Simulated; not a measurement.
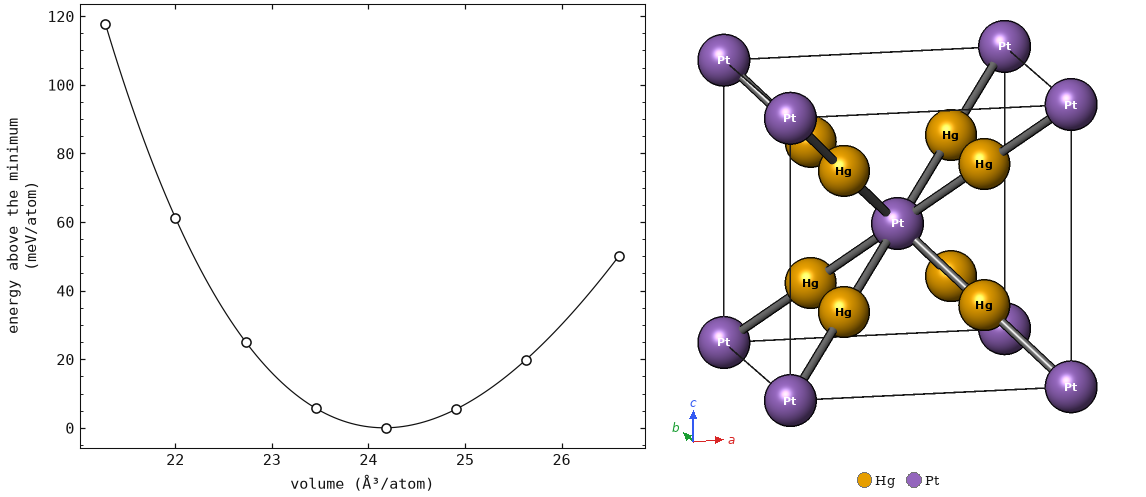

The picture above shows the energy above the minimum against volume for Hg₄Pt, space group Im-3m (No. 229). The conventional cell is drawn beside the plot.

The given structure:
```yaml
crystal:
  lattice:
    - [-3.11492, 3.11492, 3.11492]
    - [3.11492, -3.11492, 3.11492]
    - [3.11492, 3.11492, -3.11492]
  atoms:
    - { symbol: Hg, position: [0.50000, 0.50000, 0.50000] }
    - { symbol: Hg, position: [0.50000, 0.00000, 0.00000] }
    - { symbol: Hg, position: [0.00000, 0.00000, 0.50000] }
    - { symbol: Hg, position: [0.00000, 0.50000, 0.00000] }
    - { symbol: Pt, position: [0.00000, 0.00000, 0.00000] }
```

Computed with an electronic-structure code: third-order Birch-Murnaghan fit to density functional energies at scaled volumes of the given relaxed cell, shape and atoms relaxed at each volume (as far as symmetry leaves them free); energies count from the fitted minimum; plane waves with PAW datasets, Γ-centred k mesh. Level: PBEsol, no spin polarisation.

```tsv
setting	value
wave cutoff	420 eV
k mesh	8×8×8
occupations	Gaussian
smearing width	0.1 eV
```

This calculation gives: equilibrium volume 24.17 Å³/atom and bulk modulus 81.8 GPa.

Now the level changes from PBEsol to r2SCAN. The second calculation uses wave cutoff 500.0 eV. Predict the effect.

The equilibrium volume rises from 24.17 to 24.82 Å³/atom (+2.7 %) and the bulk modulus falls from 81.8 to 75.8 GPa (−7.3 %).

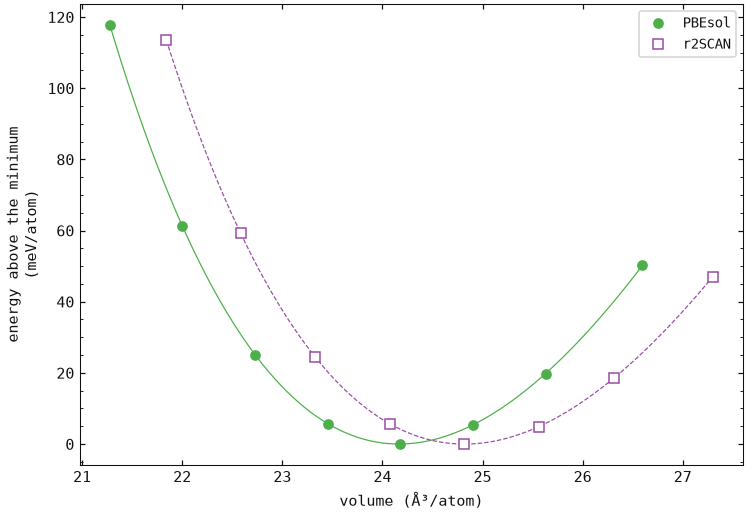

The two results together.

V0 and the bulk modulus come from third-order Birch–Murnaghan fits.

Wall time of the runs with 5 atoms in the input, where recorded: PBEsol single point (7 runs), 9.8 to 14 s each; r2SCAN single point (7 runs), 23 to 31 s each; PBEsol cell relaxation, 46 s; r2SCAN cell relaxation, 2.2 min. They ran on one thread of Arm Neoverse V1. The times give a sense of scale, and aren't a controlled comparison. The hosts were shared, so the times are rough. The program was a development build.
